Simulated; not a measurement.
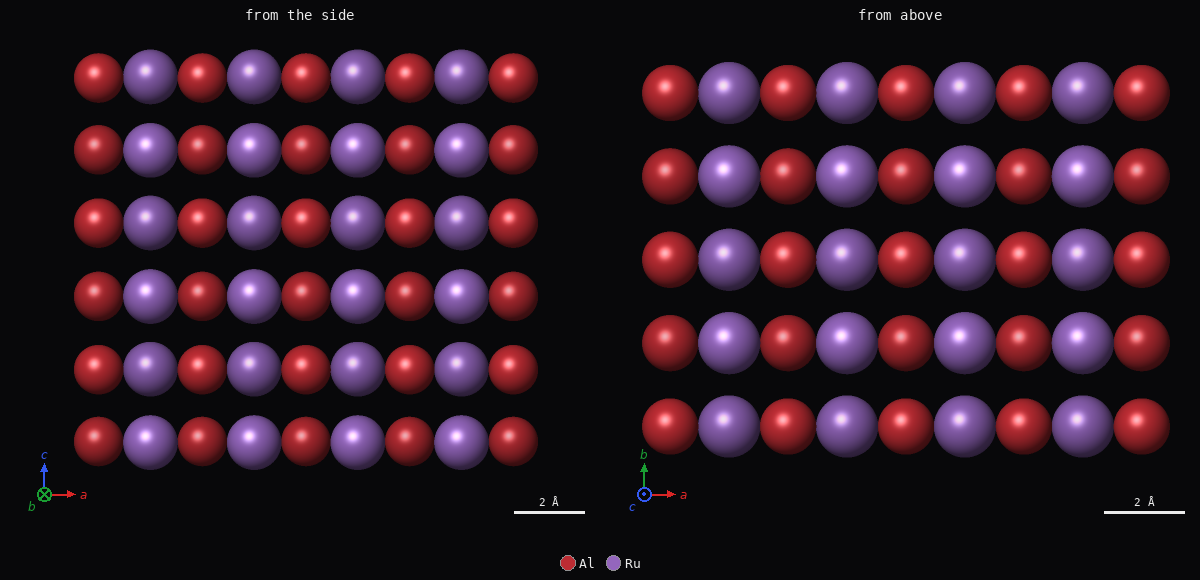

A spheres-only picture of a periodic slab, seen from the side and from above. The surface normal points up in side views; the vacuum is left out. 4×2 cells are drawn in the plane, with atoms at the edges repeated.

The cell holds 6 Al, 6 Ru. The slab was cut from bulk AlRu (Pm-3m).

Q: How is each face terminated?

A: The top face ends in Al and Ru, the bottom face in Al and Ru. The two faces are alike.

Q: Read the thickness off the scale bar.

A: About 11 Å from the lowest to the highest atom.

Q: Give the sequence of planes from the top.

A: Six planes: AlRu / AlRu / AlRu / AlRu / AlRu / AlRu.

Q: On which plane does the slab lie?

A: (1 1 0).

Setup: DFT r2SCAN, scalar-relativistic, plane waves, PAW; a 500 eV plane-wave basis, a 12×8×1 sampling of the Brillouin zone, Gaussian smearing of 0.1 eV, no spin polarisation.

Q: How large is the work function at the top and at the bottom?

A: 4.76 eV on both faces.

Origin of the cell: a structure as deposited in the Crystallography Open Database, from which, or from its relaxed cell, a slab was cut. The atoms were relaxed in a fixed cell with the program, DFT r2SCAN, scalar-relativistic, plane waves, PAW.

The r2SCAN relaxation behind this (12 atoms in its input) took 5.2 min of wall time on 2 threads of Arm Neoverse V2, with a peak memory of 1.5 GiB. The command was `dft run input.yaml --threads 2 --pin off --max-ram 5120MiB --backend cpu --events-out ev --progress --plain --runs-dir out`. The host was shared, and the program was a development build.
